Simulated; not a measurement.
## LaSiPt: an electron-density study

Space group I4_1md. The cell comes from a database of computed structures, not from a measurement.

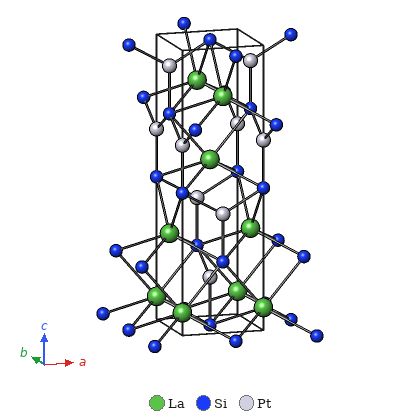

The conventional cell.

Input

```
crystal:
  lattice:
    - [0.0, -4.26972498, 0.0]
    - [4.26972498, 0.0, 0.0]
    - [-2.13486249, 2.13486249, 7.30563825]
  atoms:
    - { symbol: La, position: [0.32996413, 0.32996413, 0.65992826] }
    - { symbol: La, position: [0.07996413, 0.57996413, 0.15992826] }
    - { symbol: Si, position: [0.74962576, 0.74962576, 0.49925152] }
    - { symbol: Si, position: [0.49962576, 0.99962576, 0.99925152] }
    - { symbol: Pt, position: [0.91740911, 0.91740911, 0.83481822] }
    - { symbol: Pt, position: [0.66740911, 0.16740911, 0.33481822] }
basis:
  ecutwfc: 420
  fft_grid_basis: typed
kpoints:
  mp_grid: { grid: [8, 8, 8] }
hamiltonian:
  xc: pbe
  pseudopotentials: { kind: paw }
scf:
  occupations: { method: gaussian, width: 0.05 }
output:
  forces: true
  stress: true
  eigenvalues: true
  bader: true
  write_density: true
  volumetric_format: npy
  elf: true
```

Launched as:

```sh
dft run input.yaml --threads 2 --pin off --max-ram 4096MiB --backend cpu --events-out ev --progress --plain --runs-dir out
```

The picture shows the conventional cell (a = 4.27 Å, b = 4.27 Å, c = 14.61 Å, α = 90.00°, β = 90.00°, γ = 90.00°).

Computed with an electronic-structure code, DFT PBE, scalar-relativistic, plane waves, PAW.

Core electrons are frozen (PAW), so the maps are meaningful between the atoms, not at the nuclei.

## 1. Bonding charge

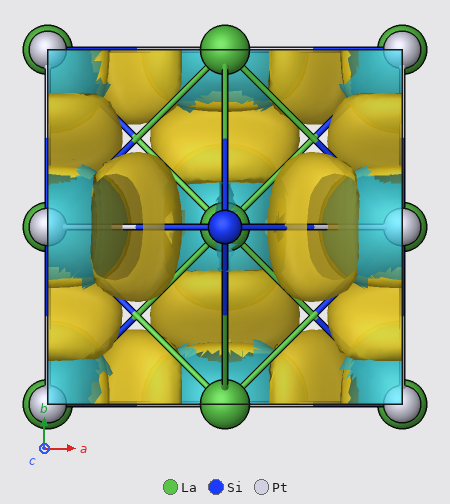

Deformation density (self-consistent density less superposed neutral spherical atoms): yellow surfaces at +0.04 and cyan ones at −0.04 e/Å³, in the conventional cell seen along the c axis (the regions close to the nuclei are left out). Cores are masked to 1.0 Å (La), 0.8 Å (Si) and 0.9 Å (Pt).

**Where does charge go when the atoms form this crystal?**

Pt–Si (2.45 Å): Δρ is +0.09 e/Å³ at the midpoint, with a peak of 0.1 e/Å³ 1.1 Å from Si: bond charge of a polar bond.
- La–Pt (3.19 Å): Δρ is +0.03 e/Å³ at the midpoint.
- La–Si (3.24 Å): Δρ is about zero at the midpoint, so little or no bond charge builds up halfway.
- Over the whole cell, outside the masked cores, the largest gain, 0.1 e/Å³, lies 1.1 Å from a silicon nucleus and 1.4 Å from a platinum one, and the largest loss lies at the edge of the masked core of Pt.
- The rearranged charge, half the integral of |Δρ|, is about 0.23 e an atom.
- Bader charges: La +1.54, Si +0.03 and Pt −1.57 e. Among metals such charges hang on how the charge between the atoms is shared out.

## 2. One group of states

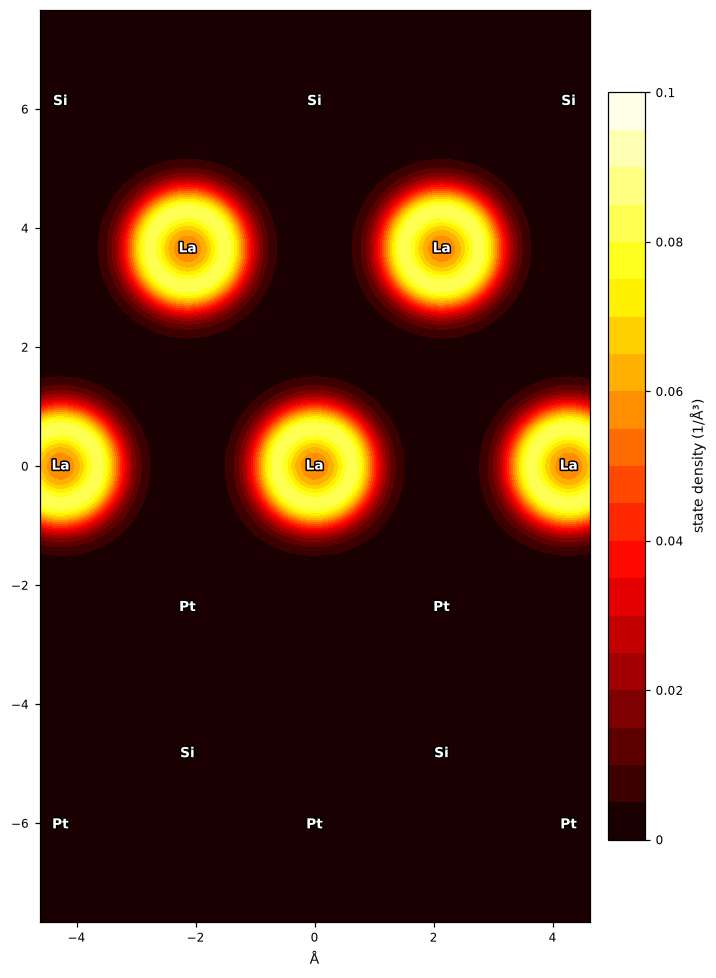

Density of the Kohn–Sham states from −16.5 to −15.9 eV about the Fermi level (a separate group of bands (semicore or deep states)), scaled to one electron a cell: a map on the (100) plane of the conventional cell.

**Describe these states.**

Projected on a minimal set of atomic orbitals (Löwdin), they are La 5p (95 %).
- In space (atomic cells sized by Bader volumes) the density divides as La about 95 %, Pt little and Si little.
- It nearly vanishes midway along the shortest Pt–Si contact.
- The group holds 12 electrons when full, in the cell of the calculation (6 atoms).

## 3. Change of volume

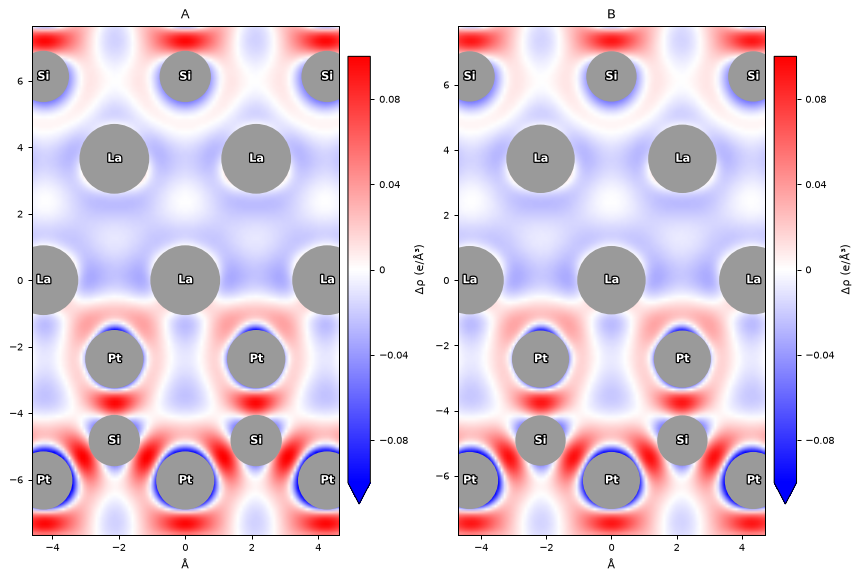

LaSiPt: deformation density on the (100) plane of the conventional cell at two volumes, with the same fractional coordinates and one colour scale. Grey discs cover the cores. Panel B has 106 % of the volume of panel A.

**What changes between the database cell and the scaled one?**

From A to B, Pt–Si goes from 2.45 to 2.50 Å, and Δρ at its midpoint from +0.093 to +0.088 e/Å³.
- From A to B, La–Pt goes from 3.19 to 3.26 Å, and Δρ at its midpoint from +0.028 to +0.026 e/Å³.
- From A to B, La–Si goes from 3.24 to 3.30 Å, and Δρ at its midpoint stays at about zero.
- The pressure is 0.8 GPa in A and −4.9 GPa in B.
- The rearranged charge is 0.23 e an atom in A and 0.23 e in B.

## 4. Putting it together

The two pressures give a mean stiffness −ΔP/Δln V of about 99 GPa over this range, with the atoms held at their fractional positions.

Run times: 3 timed runs behind this (inputs of 6 atoms) took 57 to 79 s of wall time each, on 2 threads of Arm Neoverse N1. The hosts were shared with other jobs. The program was a development build.
